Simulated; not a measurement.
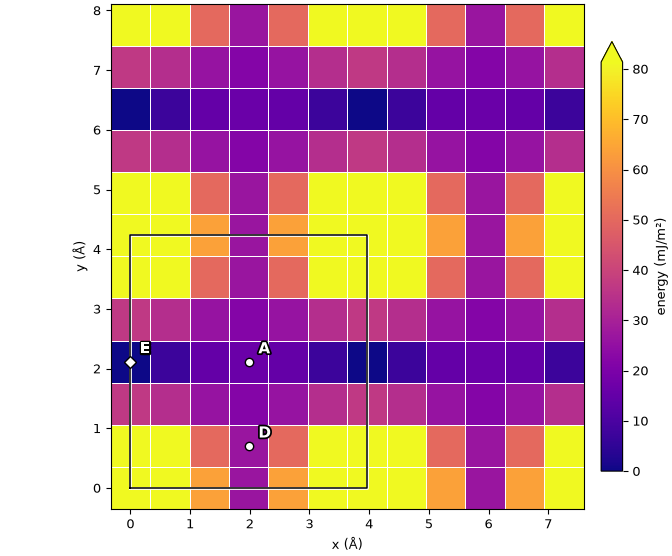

A bilayer of two GeSe sheets (8 atoms in the cell). The upper layer of a bilayer is slid over the lower one; relaxed at each slide: nothing; the origin of the map has Se6 above Se3; the distance between the facing planes is held at 3.16 Å. Places are given modulo a cell vector. The map is drawn in real space over the plane of the slide. The scan uses a 6 × 6 grid; 16 points were computed and 20 follow by symmetry. Energies: mJ/m², counted from the lowest grid point. At a held distance the lowest stacking need not be the one that binds best once the distance relaxes. The calculation used DFT PBE+D3(BJ), scalar-relativistic, plane waves, PAW. Settings: cutoff 420 eV, k-mesh 7×6×1, gaussian smearing 0.05 eV, no spin polarisation.

In the figure: one coloured cell a grid point, the outline of one cell of the 2 × 2 shown, one colour for all values above the top of the scale, lettered points.

Question: What kind of point is each of A, D, E: minimum, saddle, maximum or slope?

Answer: A: saddle point; D: saddle point; E: minimum. (In these two coordinates alone; a stationary point may lie a little off the grid point.)

Question: Rank the lettered points by energy, lowest first.

Answer: E (0 mJ/m²), A (16 mJ/m²), D (26 mJ/m²).

PAW datasets: the set soft_1.

Run time: the run behind this (8 atoms in its input) needed 19 min on 2 threads of Arm Neoverse N1. The command was `dft run input.yaml --threads 2 --pin off --max-ram 6144MiB --backend cpu --events-out ev --progress --plain --runs-dir out`. The host was shared, and the program was a development build.
